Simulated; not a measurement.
# SrTiO₃: what the fields show

The calculation's input:

```
crystal:
  lattice:
    - [-3.9364351278, 3.9364351278, -3.9364351278]
    - [7.8728702555, 3.9364351278, 0.0]
    - [0.0, -7.8728702555, -3.9364351278]
  atoms:
    - { symbol: Sr, position: [0.5714285714, 0.2857142857, 0.4285714286] }
    - { symbol: Sr, position: [0.8571428571, 0.4285714286, 0.1428571429] }
    - { symbol: Sr, position: [0.2857142857, 0.1428571429, 0.7142857143] }
    - { symbol: Sr, position: [0.1428571429, 0.5714285714, 0.8571428571] }
    - { symbol: Sr, position: [0.4285714286, 0.7142857143, 0.5714285714] }
    - { symbol: Sr, position: [0.7142857143, 0.8571428571, 0.2857142857] }
    - { symbol: Sr, position: [0.0, 0.0, 0.0] }
    - { symbol: Ti, position: [0.0714285714, 0.2857142857, 0.4285714286] }
    - { symbol: Ti, position: [0.3571428571, 0.4285714286, 0.1428571429] }
    - { symbol: Ti, position: [0.7857142857, 0.1428571429, 0.7142857143] }
    - { symbol: Ti, position: [0.6428571429, 0.5714285714, 0.8571428571] }
    - { symbol: Ti, position: [0.9285714286, 0.7142857143, 0.5714285714] }
    - { symbol: Ti, position: [0.2142857143, 0.8571428571, 0.2857142857] }
    - { symbol: Ti, position: [0.5, 0.0, 1.0] }
    - { symbol: O, position: [0.9285714286, 0.2142857143, 0.5714285714] }
    - { symbol: O, position: [0.2142857143, 0.3571428571, 0.2857142857] }
    - { symbol: O, position: [0.6428571429, 0.0714285714, 0.8571428571] }
    - { symbol: O, position: [0.5, 0.5, 1.0] }
    - { symbol: O, position: [0.7857142857, 0.6428571429, 0.7142857143] }
    - { symbol: O, position: [0.0714285714, 0.7857142857, 0.4285714286] }
    - { symbol: O, position: [0.3571428571, 0.9285714286, 0.1428571429] }
    - { symbol: O, position: [0.7857142857, 0.1428571429, 0.2142857143] }
    - { symbol: O, position: [0.0714285714, 0.2857142857, 0.9285714286] }
    - { symbol: O, position: [0.5, 0.0, 0.5] }
    - { symbol: O, position: [0.3571428571, 0.4285714286, 0.6428571429] }
    - { symbol: O, position: [0.6428571429, 0.5714285714, 0.3571428571] }
    - { symbol: O, position: [0.9285714286, 0.7142857143, 0.0714285714] }
    - { symbol: O, position: [0.2142857143, 0.8571428571, 0.7857142857] }
    - { symbol: O, position: [1.0, 0.5, 0.5] }
    - { symbol: O, position: [0.2857142857, 0.6428571429, 0.2142857143] }
    - { symbol: O, position: [0.7142857143, 0.3571428571, 0.7857142857] }
    - { symbol: O, position: [0.5714285714, 0.7857142857, 0.9285714286] }
    - { symbol: O, position: [0.8571428571, 0.9285714286, 0.6428571429] }
    - { symbol: O, position: [0.1428571429, 0.0714285714, 0.3571428571] }
    - { symbol: O, position: [0.4285714286, 0.2142857143, 0.0714285714] }
basis:
  ecutwfc: 420
  xc_grid: 2
kpoints:
  mp_grid: { grid: [3, 3, 3], shift: [0.0, 0.0, 0.0] }
hamiltonian:
  xc: pbe
scf:
  occupations: { method: gaussian, width: 0.02 }
output:
  forces: true
  stress: true
  eigenvalues: true
  write_density: true
  write_potential: true
  elf: true
  volumetric_format: npy
```

Launched as:

```sh
dft run input.yaml --threads 8 --pin off --max-ram 16384MiB --backend cpu --events-out ev --progress --plain --runs-dir out
```

Space group Pm-3m; a cell that goes back to a database of computed crystals (as listed there, or changed since), not necessarily the ambient phase; computed without spin polarisation.

Theory: DFT PBE, scalar-relativistic, plane waves, PAW.

In a PAW calculation such maps are meaningful between the atoms, not at the nuclei.

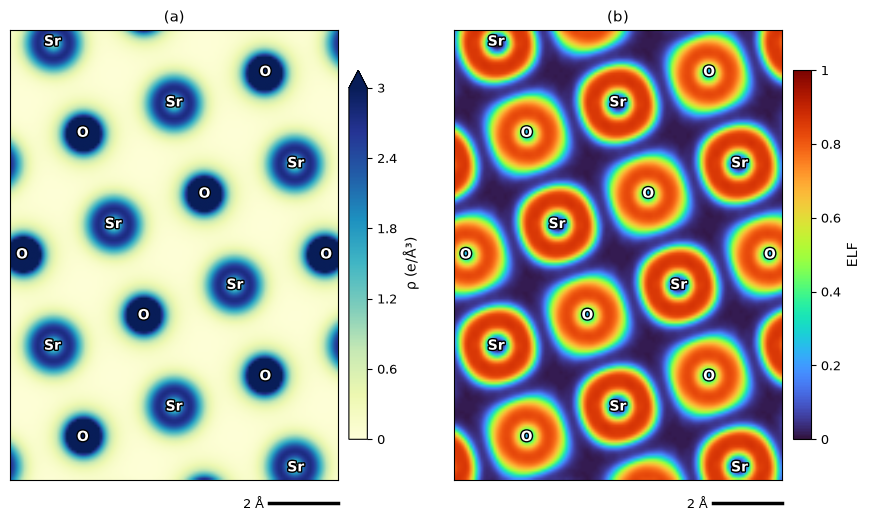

Figure 1. (a) valence electron density; (b) ELF on the (101) plane of the calculation cell.

What does the map show?

The section cuts through Sr and O sites.
Sr–O (2.78 Å): the density is about 0.14 e/Å³ at the midpoint; the ELF is about 0.05 at the midpoint; an ionic contact with no shared pair.
Between the atoms the lowest density in this plane is 0.03 e/Å³.
The features right at Sr lie inside the PAW spheres, where the map follows smoothed inner orbitals and isn't to be read closely.

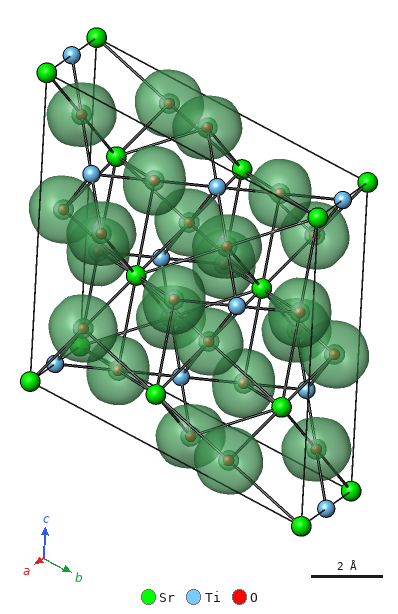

Figure 2. Isosurface of the electron localisation function at 0.6 (green), seen slightly off an axis. Only the valence region is drawn (cores and ρ < 0.01 e/Å³ removed). Sticks mark near contacts.

Where are the electrons localised?

At this value the surface marks out 21 regions wrapped around O (the valence shell of each), counted in one cell of 35 atoms. Regions shared between cells count once.


Ti–O (1.97 Å): the ELF peaks at about 0.80 in the valence shell of O, 0.6 Å from its nucleus, and is about 0.20 at the midpoint; no shared electron pair shows on this line.

Does the calculation make it a metal, or give it a gap?

It is gapped, with a Kohn–Sham gap of 1.9 eV at the computed k-points (the band edges may lie off the mesh, which would make the gap smaller).

Time and hardware: the PBE single point behind this (35 atoms in its input) needed 8.1 s on 8 threads of Arm Neoverse V1, with a peak memory of 2.1 GiB. The host was shared with other jobs. The program was a development build.
